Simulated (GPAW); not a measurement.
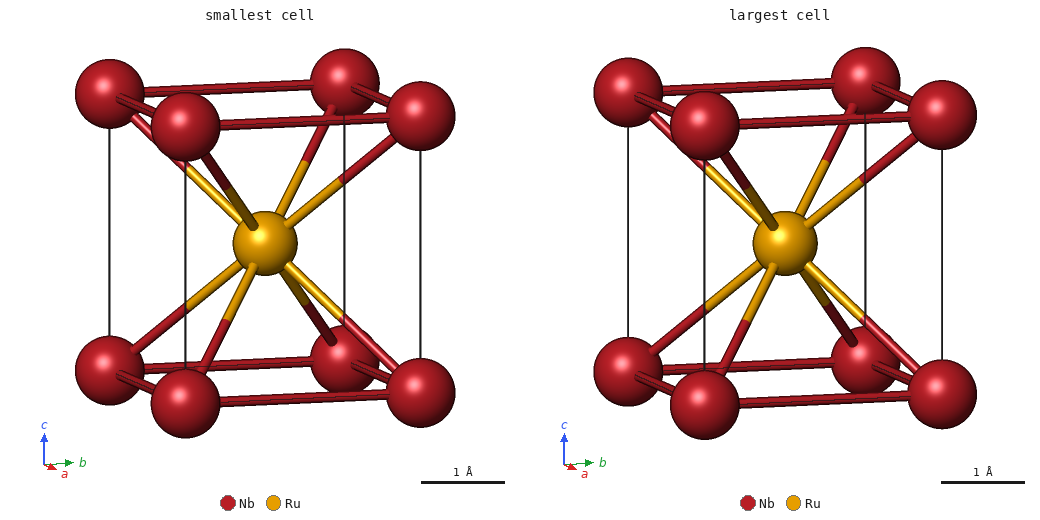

NbRu, space group P4/mmm (No. 123), relaxed (cell and atoms, zero pressure) with five choices of dispersion term on top of PBEsol; the smallest and the largest of the relaxed conventional cells are drawn to one scale (sticks follow a distance rule). The start was a structure as deposited in the Crystallography Open Database.

Alike in all runs: GPAW 26.7.0; functional PBEsol; potentials PAW data sets generated in the run's folder for this functional; cutoff 600 eV; k mesh 8 × 8 × 7 on the run's cell of 2 atoms; occupations fermi-dirac, width 0.05 eV; no spin polarisation; no spin-orbit coupling. All runs are metallic.

| level | volume (Å³/atom) | a (Å) | c (Å) |
| --- | --- | --- | --- |
| D3(BJ) | ? | ? | ? |
| D3(BJ)-ATM | 15.07 | 2.986 | 3.380 |
| D4 | 15.27 | 3.000 | 3.393 |
| none | 15.41 | 3.009 | 3.403 |
| D3 | 15.04 | 2.981 | 3.385 |

**Fill in the row of D3(BJ).**

Volume 14.98 Å³/atom; a 2.980 Å; c 3.373 Å. That is the smallest volume of all.

**Order the levels by the relaxed volume, smallest first.**

D3(BJ) (14.98 Å³/atom), D3 (15.04 Å³/atom), D3(BJ)-ATM (15.07 Å³/atom), D4 (15.27 Å³/atom), none (15.41 Å³/atom). Rows within a few tenths of a per cent can't be told apart.

Caveat: the grids may change between steps; pairwise dispersion terms can overbind metals strongly.

Timing: 5 timed runs behind this (inputs of 2 atoms) took 1.9 to 2 min of wall time each (median 1.9 min), on one thread of Arm Neoverse V2. Among them: PBEsol cell relaxation, 1.9 min; PBEsol+D4 cell relaxation, 1.9 min; PBEsol+D3 cell relaxation, 1.9 min; PBEsol+D3(BJ) cell relaxation, 2 min. This isn't a like-for-like benchmark. The hosts were shared with other jobs.
